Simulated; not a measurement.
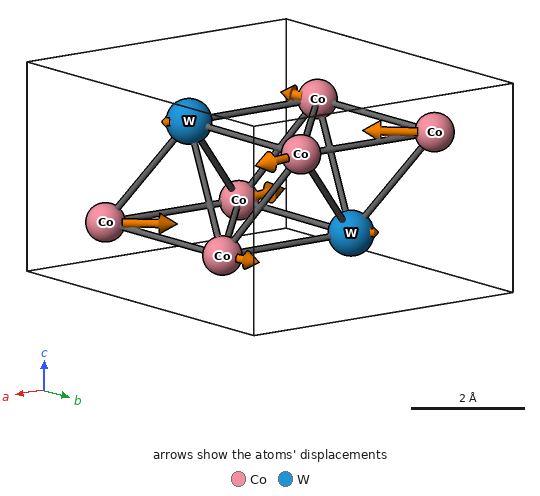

One vibrational mode of a crystal of Co3W at the zone centre. Displacements are drawn as orange arrows; their common scale and sign are arbitrary. The picture is a ball-and-stick view of the cell of the calculation, seen from a free direction.

The calculation used an electronic-structure code, DFT LDA, scalar-relativistic, plane waves, PAW.

The input:
```yaml
crystal:
  lattice:
    - [5.0027360232, 0.0, 0.0]
    - [-2.5013680116, 4.3324964845, 0.0]
    - [0.0, 0.0, 4.0130015318]
  atoms:
    - { symbol: Co, position: [0.838477892, 0.6769557839, 0.25] }
    - { symbol: Co, position: [0.161522108, 0.838477892, 0.75] }
    - { symbol: Co, position: [0.3230442161, 0.161522108, 0.25] }
    - { symbol: Co, position: [0.161522108, 0.3230442161, 0.75] }
    - { symbol: Co, position: [0.838477892, 0.161522108, 0.25] }
    - { symbol: Co, position: [0.6769557839, 0.838477892, 0.75] }
    - { symbol: W, position: [0.3333333333, 0.6666666667, 0.25] }
    - { symbol: W, position: [0.6666666667, 0.3333333333, 0.75] }
basis:
  ecutwfc: 420
kpoints:
  mp_grid: { grid: [12, 12, 10] }
hamiltonian:
  xc: lda
scf:
  occupations: { method: fermi_dirac, width: 0.15 }
output:
  eigenvalues: true
phonons:
  method: dfpt
  eigenvectors: true
```

Launched with:
```bash
dft run input.yaml --threads 4 --pin off --max-ram 12288MiB --backend cpu --events-out ev --progress --plain --runs-dir out
```

The frequencies depend somewhat on the k-mesh and the smearing.

Q: Give the symmetry, activity and frequency of this mode.

A: This is the E₂g mode (doubly degenerate; one member of the set is drawn) at 217 cm⁻¹, optical level 6 of 14, counted from below, Raman-active by symmetry. Atoms of one kind move against one another, with no net shift of any sublattice; the kinetic energy is shared as Co 95 %, W 5 %.

Limits of the set-up: an element that often carries a moment was run without spin polarisation.

The LDA phonon run behind this needed 4 min on 4 threads of virtual AMD Turin (Zen 5), with a peak memory of 5.4 GiB. The host was shared with other jobs. The program was a development build.
